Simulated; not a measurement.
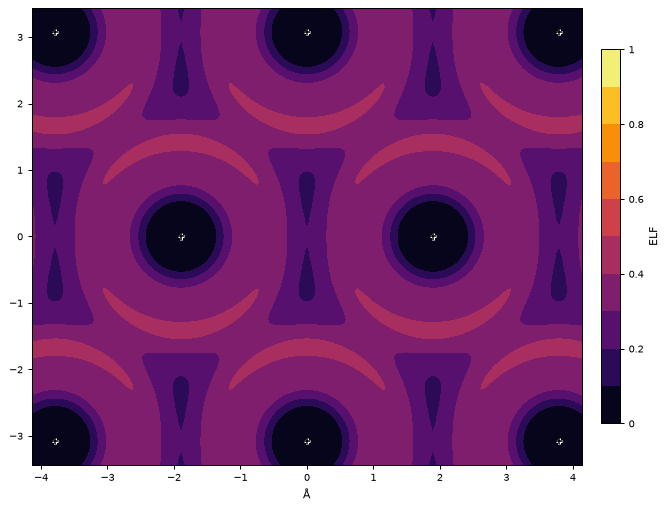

The ELF on a plane through atoms (crosses mark nuclei in the plane).

All numbers below come from DFT r2SCAN, scalar-relativistic, plane waves, PAW.

Candidates:
A. WC, a = 2.98 Å, b = 2.98 Å, c = 4.39 Å, α = 90.00°, β = 90.00°, γ = 90.00°. Space group I4/mmm; a structure from a database of computed crystals, not necessarily the ambient phase; changed on purpose from its base cell (strain -0.040 along x and y, +0.000 along z, atoms carried along); computed pressure about 31 GPa in this cell.
B. HfO$_{2}$, a = 3.58 Å, b = 3.58 Å, c = 5.20 Å, α = 90.00°, β = 90.00°, γ = 90.00°. Space group P4₂/nmc; a cell that goes back to a database of computed crystals (as listed there, or changed since), not necessarily the ambient phase.
C. Sn, a = 4.36 Å, b = 4.36 Å, c = 3.79 Å, α = 90.00°, β = 90.00°, γ = 90.00°. Space group I4/mmm; a structure from a database of computed crystals, not necessarily the ambient phase; changed on purpose from its base cell (strain +0.1500 x Voigt [1, 1, 0, 0, 0, 0], atoms carried along); computed pressure about −8 GPa in this cell.

> Which candidate gave the map?

Candidate C: Sn on the (11̄0) plane of the conventional cell, which holds Sn. Sn–Sn (3.62 Å): the ELF is about 0.35 at the midpoint. Sn–Sn (3.79 Å): the ELF is about 0.20 at the midpoint: no shared electron pair shows on this line.

Wall times: r2SCAN cell relaxation (6 atoms), 32 s on one thread of AMD EPYC 9R45 (Zen 5); r2SCAN single point (2 runs), 55 to 65 s each on one thread of Intel Xeon at 2.5 GHz (Skylake/Cascade Lake). Launch command: `dft run input.yaml --threads 1 --pin off --max-ram 2560MiB --backend cpu --events-out ev --progress --plain --runs-dir out`. This isn't a like-for-like benchmark. The hosts were shared with other jobs. The program was a development build.
